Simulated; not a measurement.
System: Pb, space group P6_3/mmc (No. 194).

Structure:
```
CELL_PARAMETERS angstrom
3.48000 0.00000 0.00000
-1.74000 3.01377 0.00000
0.00000 0.00000 5.59000
ATOMIC_POSITIONS crystal
Pb 0.33333 0.66667 0.25000
Pb 0.66667 0.33333 0.75000
```

How it was computed, with an electronic-structure code: periodic Kohn-Sham DFT of a crystal at fixed atoms, scaled to the stated factor times the given cell; pressure positive in compression, energy less spherical unpolarised free atoms. Level: PBE, no spin-orbit coupling.

- method: all-electron LAPW
- relativity: scalar
- k mesh: 12×12×7
- occupations: Fermi–Dirac
- smearing width: 0.05 eV
- basis error target: 0.5 (meV/atom)
- nucleus: Gaussian

V(given) is 29.31 Å³/atom.

Describe the result: the energy less free atoms and pressure against V/V(given). The V/V(given) takes the values 0.9400, 0.9405, 0.9600, 0.9800, 0.9900, 1.0000, 1.0100, 1.0200, 1.0400, 1.0600.

The energy less free atoms falls from −3.4412 eV/atom at V/V(given) 0.9400 to −3.5329 eV/atom at 1.0600. The pressure falls from 8.060 GPa at V/V(given) 0.9400 to 1.087 GPa at 1.0600.

| V/V(given) | energy less free atoms (eV/atom) | pressure (GPa) |
| --- | --- | --- |
| 0.9400 | −3.4412 | 8.060 |
| 0.9405 | −3.4419 | 8.020 |
| 0.9600 | −3.4678 | 6.537 |
| 0.9800 | −3.4892 | 5.183 |
| 0.9900 | −3.4981 | 4.563 |
| 1.0000 | −3.5059 | 3.979 |
| 1.0100 | −3.5127 | 3.427 |
| 1.0200 | −3.5185 | 2.906 |
| 1.0400 | −3.5273 | 1.947 |
| 1.0600 | −3.5329 | 1.087 |

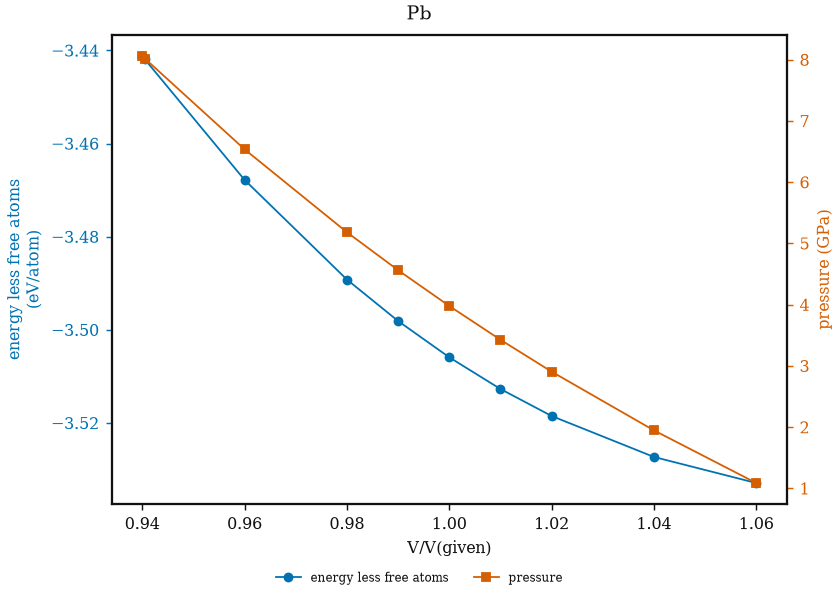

Keep in mind: no spin-orbit coupling on heavy atoms; the volumes run don't bracket the minimum of the energy, so any equilibrium value is extrapolated; the atomic fractions, and in a volume scan the shape, are frozen while scaling, which makes layered, chain and framework solids too stiff.

Cost: 10 timed runs behind this (inputs of 2 atoms) needed 22 to 37 s of wall time each (median 27 s), on one thread of Intel Xeon Platinum 8375C (Ice Lake). Launch command: `dft run input.yaml --threads 1 --pin off --max-ram 3072MiB --backend cpu --events-out ev --progress --plain --runs-dir out`. The hosts were shared, so the times are rough. The program was a development build.
